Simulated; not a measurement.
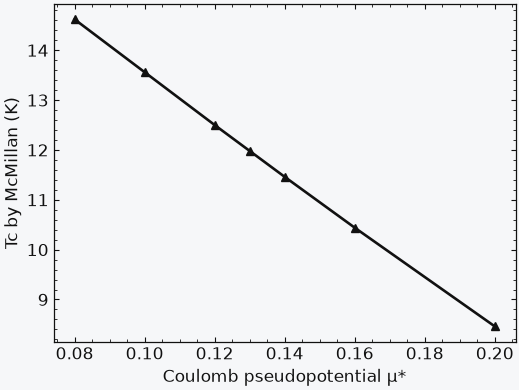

Plotted: Tc by McMillan against Coulomb pseudopotential μ* for InP, space group Fm-3m (No. 225).

Starting cell:
```xyz
2
Lattice="0.0000 2.7699 2.7699 2.7699 0.0000 2.7699 2.7699 2.7699 0.0000" Properties=species:S:1:pos:R:3 pbc="T T T"
In    0.0000    0.0000    0.0000
P     2.7699    2.7699    2.7699
```

Method: plane-wave density functional theory, PAW datasets, Methfessel-Paxton smearing 0.2 eV: electron-phonon coupling from a displaced supercell and closed forms of the transition temperature against the Coulomb pseudopotential; spin fluctuations left out. Level: PBE, no spin polarisation.

| setting | value |
| --- | --- |
| PAW set | soft_2 |
| wave cutoff | 420 eV |
| k mesh | 10×10×10 |
| supercell | (2, 2, 2) |
| fine mesh | 20×20×20 |

From this curve and the settings, what does the calculation give for the Tc by Allen–Dynes at the same points?

The Tc by Allen–Dynes falls from 15.95 K at Coulomb pseudopotential μ* 0.08 to 8.93 K at 0.20.

```tsv
Coulomb pseudopotential μ*	Tc by Allen–Dynes (K)
0.08	15.95
0.10	14.68
0.12	13.45
0.13	12.85
0.14	12.26
0.16	11.11
0.20	8.93
```

Note: no spin-orbit coupling, which matters for these elements; not converged in the fine mesh; small supercell, couplings not converged in it.

Run time: the PBE phonon run behind this took 19 s of wall time on 8 threads of AMD EPYC 9R45 (Zen 5), with a peak memory of 1.9 GiB. Command: `dft run input.yaml --threads 8 --pin off --max-ram 15360MiB --backend cpu --events-out ev --progress --plain --runs-dir out`. The host was shared with other jobs. The program was a development build.
